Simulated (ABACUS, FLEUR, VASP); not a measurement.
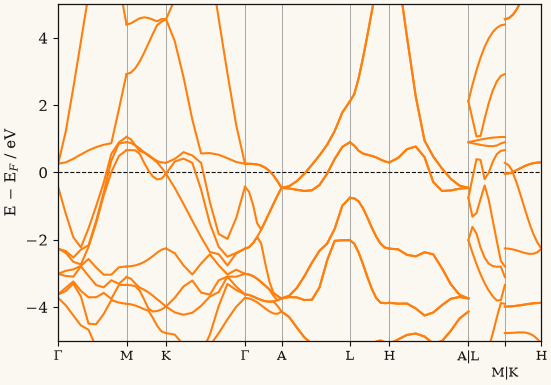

Band structure. Energies are counted from the Fermi level.

Q: Which of these calculations gave it?
A. fcc Pd, space group Fm-3m (No. 225), 1 atom in the primitive cell (cubic a = 3.893 Å); TM
B. hcp Ir, space group P6_3/mmc, 2 atoms in the cell (a = 2.751 Å, c = 4.462 Å (hexagonal axes)); TB-mBJ
C. zincblende BP, space group F-43m, 2 atoms in the primitive cell (cubic a = 4.538 Å); revPBE

A: B. A metal: bands cross the Fermi level along this path. At L the nearest levels lie 0.76 eV below and 0.90 eV above the Fermi level. A hexagonal (primitive) lattice: the path Γ–M–K–Γ–A–L–H–A|L–M|K–H runs through the special points of its Brillouin zone.

Method: TB-mBJ, VASP PAW PBE potentials, release 64 (Ir), no spin polarisation, no spin-orbit coupling, 11×11×6 k mesh, 520 eV cutoff, Fermi-Dirac smearing of 0.05 eV (VASP).

The PAW data sets were made with another functional. Spin-orbit coupling is left out, which matters for Ir. This is a model potential built to give gaps, with no total energy. This isn't the form of Ir at room conditions, which is fcc. Bands are joined in order of energy, so crossings between the computed points show as kinks or gaps.
